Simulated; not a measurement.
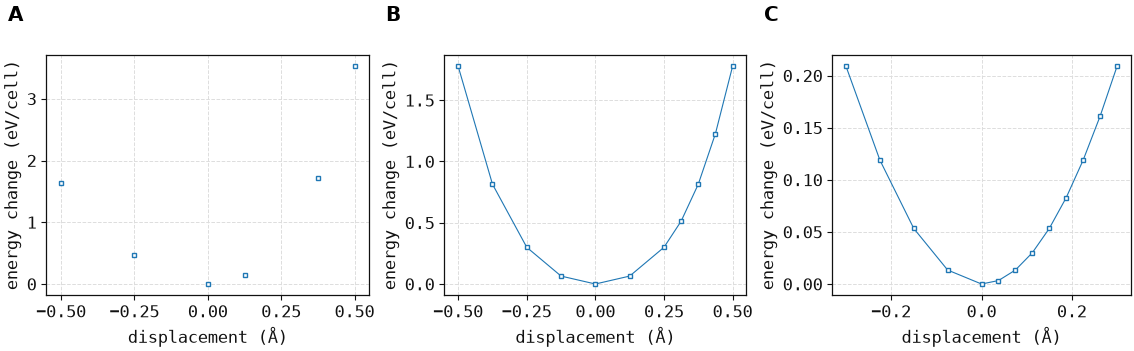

Each panel shows the energy change against displacement for one of these solids: AlGaN₂, P3m1 (No. 156), 10.9 Å³/atom, moved element Al, direction [0.57735, 0.57735, 0.57735]; TiAl, P4/mmm (No. 123), 16.3 Å³/atom, moved element Ti, direction [-1.0, 0.0, 0.0]; ZrS₂, P-3m1 (No. 164), 22.3 Å³/atom, moved element S, direction [0.0, -0.82093, -0.57103].

Computed with an electronic-structure code: all atoms of one element of a crystal moved along a line, all else fixed, by plane-wave density functional theory with PAW datasets, free energies less that of the undisturbed cell, pressure positive in compression; scalar-relativistic. Level: r2SCAN, no spin polarisation.

Question: Which panel belongs to which solid?

Answer: A is AlGaN₂ (energy change from 0.00 eV/cell to 3.53 eV/cell); B is ZrS₂ (energy change from 0.00 eV/cell to 1.78 eV/cell); C is TiAl (energy change from 0.0000 eV/cell to 0.2089 eV/cell).

For AlGaN₂, limits of the calculation: reference crystal is not relaxed.

For TiAl, limits of the calculation: reference crystal is not relaxed.

For ZrS₂, limits of the calculation: reference crystal is not relaxed.

Run times: 22 of the runs behind this (r2SCAN single point; inputs of 2 to 4 atoms) took 20 s to 2.2 min of wall time each (median 1.7 min), on one thread of Arm Neoverse V2 or Intel Xeon at 2.5 GHz (Skylake/Cascade Lake). The hosts were shared, and the program was a development build.
